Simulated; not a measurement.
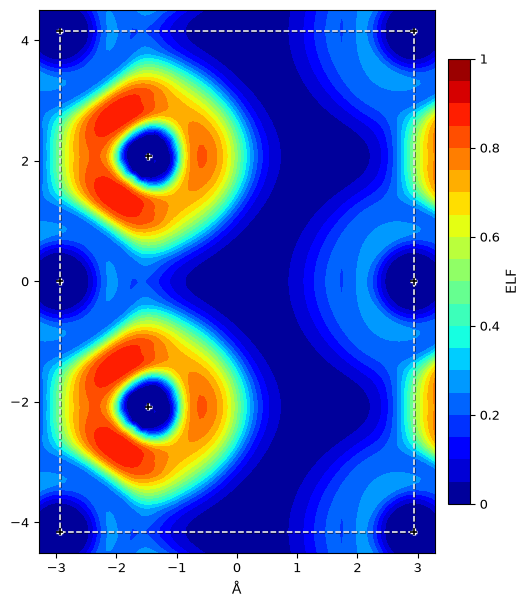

The electron localisation function on a plane through atoms (crosses mark nuclei in the plane).

These are results of DFT PBEsol, scalar-relativistic, plane waves, PAW, not measurements.

Candidates:
A. InP, a = 5.88 Å, b = 5.88 Å, c = 5.88 Å, α = 90.00°, β = 90.00°, γ = 90.00°. Space group F-43m.
B. GaP, a = 3.84 Å, b = 3.84 Å, c = 6.33 Å, α = 90.00°, β = 90.00°, γ = 120.00°. Space group P6₃mc; a structure from a database of computed crystals, not necessarily the ambient phase.

Which system is this?

Answer. Candidate A: InP on the (110) plane of the conventional cell, which holds In and P. In–P (2.55 Å): the ELF peaks at about 0.90 in the valence shell of P, 0.8 Å from its nucleus, and is about 0.55 at the midpoint.

Time and hardware: of two timed runs behind this (inputs of 2 to 4 atoms), the shorter took 15 s of wall time and the longer 19 s, on one thread of Arm Neoverse N1 or Intel Xeon at 2.7 GHz. The hosts were shared with other jobs. The program was a development build.
